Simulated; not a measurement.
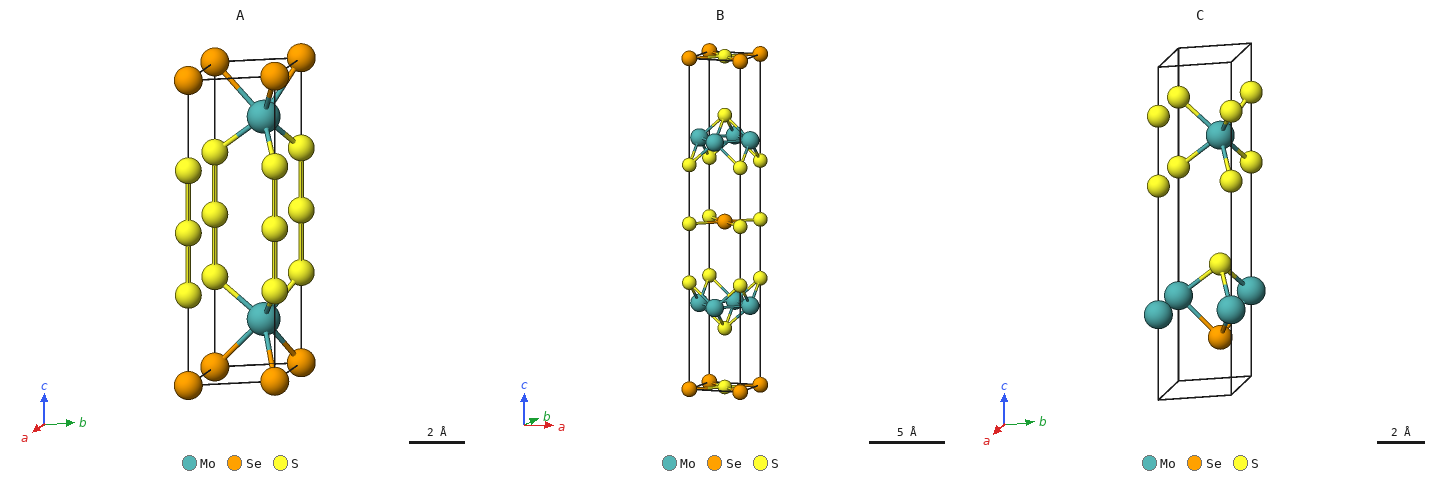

Three structures of Mo2SeS3, each relaxed to rest (conventional cells in solid outline, small ones repeated, each panel with its own scale). Method: DFT PBE, scalar-relativistic, plane waves, PAW, without spin polarisation.

**Give the type and space group of each panel.**

A: 6 atoms a cell on a primitive hexagonal lattice, P-6m2; B: 12 atoms a cell on a body-centred tetragonal lattice, I4/mmm; C: 6 atoms a cell on a primitive hexagonal lattice, P3m1.

**Rank them by energy, lowest first.**

C, then B (+744 meV/atom) and A (+754 meV/atom), energies at zero smearing.

**Collect the results in a table.**

| panel | structure | E − E(lowest) (meV/atom) | volume (Å³/atom) | gap (eV) |
| --- | --- | --- | --- | --- |
| C | P3m1 | 0 | 22.1 | 1.12 |
| B | I4/mmm | 744 | 25.6 | metal |
| A | P-6m2 | 754 | 17.5 | metal |

Some of these may be structure types tried for this composition rather than known phases, and the most stable form need not be among them. Gaps are taken on the k-mesh or band path of each run.

Wall time of the runs with 6 atoms in the input: PBE single point, 3.8 min; PBE cell relaxation (2 runs), 2.5 to 9.3 min each. They ran on one thread of Arm Neoverse N1. The times give a sense of scale, and aren't a controlled comparison. The hosts were shared with other jobs. The program was a development build.
